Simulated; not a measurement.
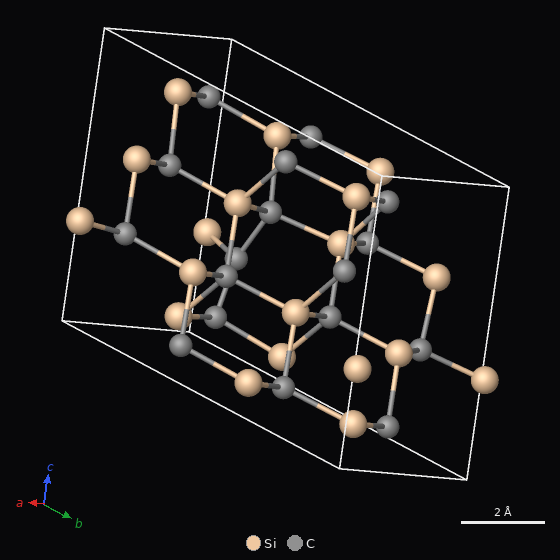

Ball-and-stick representation of a periodic structure, projected from a general direction. The supercell is drawn as a box. The host is SiC, in a cell of 32 sites, and the cell carries a charge of +1.

### What kind of defect was put in?

An interstitial carbon atom. It is bonded to two C and one Si (about 1.5 Å to C, 1.7 Å to Si).

Run with an electronic-structure code, DFT PBE, scalar-relativistic, plane waves, PAW and these settings: a kinetic-energy cutoff of 420 eV, k-point mesh 2×2×2, Gaussian smearing of 0.01 eV, collinear spins.

### Does the defect carry a magnetic moment?

Yes, a net moment of 1.0 μB per cell in this solution.

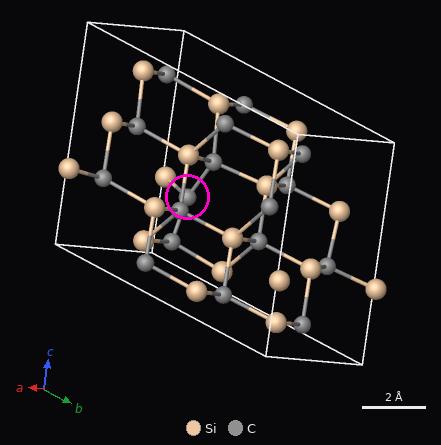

The same cell with a ring at the defect's site.

The atoms were relaxed in the host's cell with DFT PBE, scalar-relativistic, plane waves, PAW.

Cost: the PBE relaxation behind this (33 atoms in its input) took 49 s of wall time on 4 threads of AMD EPYC 9R45 (Zen 5), with a peak memory of 1.1 GiB. The machine was shared with other jobs. The program was a development build.
